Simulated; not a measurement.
Zn$_{6}$S$_{6}$F (cell charge −1, with a compensating background) (cell with a defect)

```
CELL_PARAMETERS angstrom
0.00000 0.00000 -6.30464
0.00000 -6.65812 0.00000
-5.76610 3.32906 0.00000
ATOMIC_POSITIONS crystal
Zn 0.99266 0.30304 0.30305
Zn 0.99268 0.99918 0.69536
Zn 0.99268 0.69534 0.99920
Zn 0.49278 0.32853 0.99924
Zn 0.49278 0.99922 0.32854
Zn 0.49280 0.66992 0.66993
S 0.61431 0.34096 0.34098
S 0.61432 0.99923 0.65749
S 0.61432 0.65748 0.99924
S 0.12626 0.35550 0.99921
S 0.12626 0.99920 0.35552
S 0.12628 0.64288 0.64290
F 0.87252 0.99919 0.99920
```

These are results of DFT PBE, scalar-relativistic, plane waves, PAW, not measurements.

In a PAW calculation such maps are meaningful between the atoms, not at the nuclei.

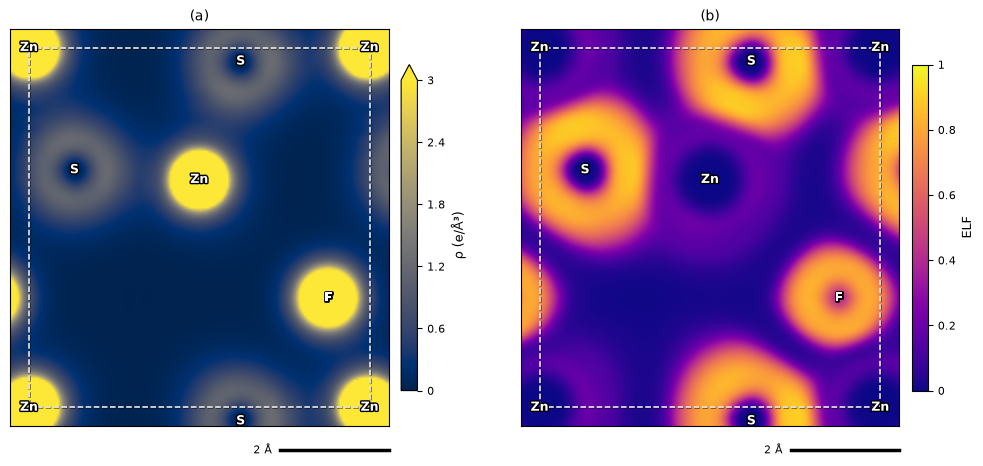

Figure 1. (a) valence pseudo-density; (b) ELF on the (010) plane of the calculation cell.

Q: Describe what can be read from this map.

A: Atoms in the plane: Zn, S and F.
Zn–F (2.16 Å): the density is about 0.34 e/Å³ at the midpoint; the ELF peaks at about 0.80 in the valence shell of F, 0.6 Å from its nucleus, and drops to about 0.10 between the two atoms (no shared electron pair shows on this line).
Zn–S (2.32 Å): ρ is about 0.54 e/Å³ halfway; the ELF peaks at about 0.90 in the valence shell of S, 0.9 Å from its nucleus, and is about 0.55 at the midpoint.
Zn–S (2.41 Å): ρ at the midpoint is about 0.44 e/Å³; the ELF peaks at about 0.90 in the valence shell of S, 0.8 Å from its nucleus, and is about 0.50 at the midpoint.
Between the atoms the lowest density in this plane is 0.01 e/Å³.
The ELF also peaks beside F, away from the bonds: lone-pair regions.

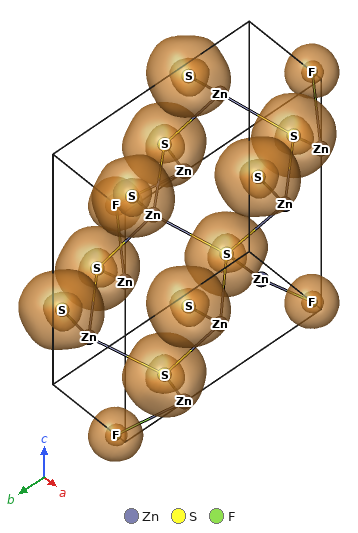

Figure 2. Isosurface of the ELF at 0.7 (orange), seen at an oblique angle. Core shells and regions of very low density are left out. Sticks mark near contacts.

Q: What do the ELF domains correspond to?

A: At this value the surface marks out one region wrapped around F (its valence shell) and six regions wrapped around S (the valence shell of each), counted in one cell of 13 atoms. Regions shared between cells count once.

Q: Does the calculation give a band gap?

A: It is gapped, with a Kohn–Sham gap of 2.2 eV at the computed k-points, an upper bound to the gap of this method.

Time and hardware: the PBE relaxation behind this (13 atoms in its input) took 22 s of wall time on 4 threads of Intel Xeon Platinum 8259CL (Skylake/Cascade Lake), with a peak memory of 0.83 GiB. Launch command: `dft run input.yaml --threads 4 --pin off --max-ram 10240MiB --backend cpu --events-out ev --progress --plain --runs-dir out`. The host was shared, and the program was a development build.
